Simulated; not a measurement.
Consider Mo11WS24 (cell with a defect).

```xyz
36
Lattice="-3.1495 5.4551 -6.6457 6.2990 0.0000 -6.6457 -3.1495 -5.4551 -6.6457" Properties=species:S:1:pos:R:3 pbc="T T T"
W     0.0005    0.0027   -6.6494
Mo    1.5728   -2.7294   -6.6494
Mo   -1.5794    2.7304   -6.6493
Mo    3.1473    0.0072  -13.2951
Mo    3.1527    0.0071   -6.6493
Mo    1.5718    2.7323  -13.2951
Mo   -1.5690   -2.7247  -13.2951
Mo   -1.5717   -2.7294   -6.6494
Mo   -3.1490   -0.0014  -13.2950
Mo    1.5788   -2.7228  -13.2951
Mo   -3.1490   -5.4524   -6.6492
Mo    0.0005    0.0027  -13.2950
S    -1.5741   -0.9064   -5.0809
S    -3.1489    1.8158  -11.7273
S     3.1454    1.8237  -11.7273
S     1.5762   -0.9044  -11.7276
S     1.5751   -0.9063   -5.0808
S    -0.0017    1.8209  -11.7277
S     0.0005    1.8209   -5.0809
S     3.1523   -3.6340  -11.7276
S    -4.7249   -0.9083  -11.7276
S     0.0052   -3.6313  -11.7272
S     1.5742    4.5506  -11.7276
S    -1.5729   -0.9083  -11.7276
S     4.7239   -0.9043   -8.2167
S    -3.1536    1.8238   -8.2172
S     3.1547    1.8237   -8.2172
S     1.5752   -0.9064   -8.2179
S    -1.5755    4.5468   -8.2166
S     0.0005    1.8210   -8.2178
S    -3.1467   -3.6342   -8.2168
S    -0.0018    1.8209  -14.8625
S     1.5763   -0.9044  -14.8625
S     0.0005   -3.6394   -8.2172
S    -1.5730   -0.9083  -14.8625
S    -1.5742   -0.9064   -8.2178
```

Computed without spin polarisation.

Level of theory: DFT PBE+D3(BJ), scalar-relativistic, plane waves, PAW.

Predict the valence pseudo-density and electron localisation function between the atoms.

Answer. Mo–S (2.40 Å): ρ is about 0.61 e/Å³ halfway; the ELF peaks at about 0.85 in the valence shell of S, 0.8 Å from its nucleus, and is about 0.45 at the midpoint.
W–S (2.40 Å): ρ is about 0.64 e/Å³ halfway; the ELF peaks at about 0.85 in the valence shell of S, 0.8 Å from its nucleus, and is about 0.50 at the midpoint.

Metal or insulator at this level of theory?

Answer. It is gapped, with a Kohn–Sham gap of 1.5 eV on the k-point mesh, an upper bound to the gap of this method.

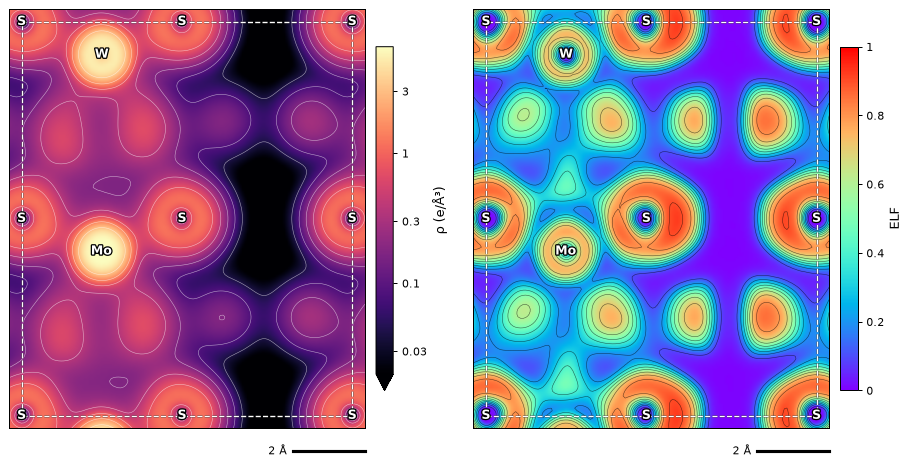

Computed valence pseudo-density and electron localisation function on the (110) plane of the calculation cell, in this order. 

The density is the valence pseudo-density of a PAW calculation; it isn't the true density close to the nuclei.

Run time: the PBE+D3(BJ) relaxation behind this (36 atoms in its input) took 85 s on 4 threads of Intel Xeon Platinum 8223CL (Skylake/Cascade Lake), with a peak memory of 2.6 GiB. Command: `dft run input.yaml --threads 4 --pin off --max-ram 10240MiB --backend cpu --events-out ev --progress --plain --runs-dir out`. The host was shared, so the time is rough. The program was a development build.
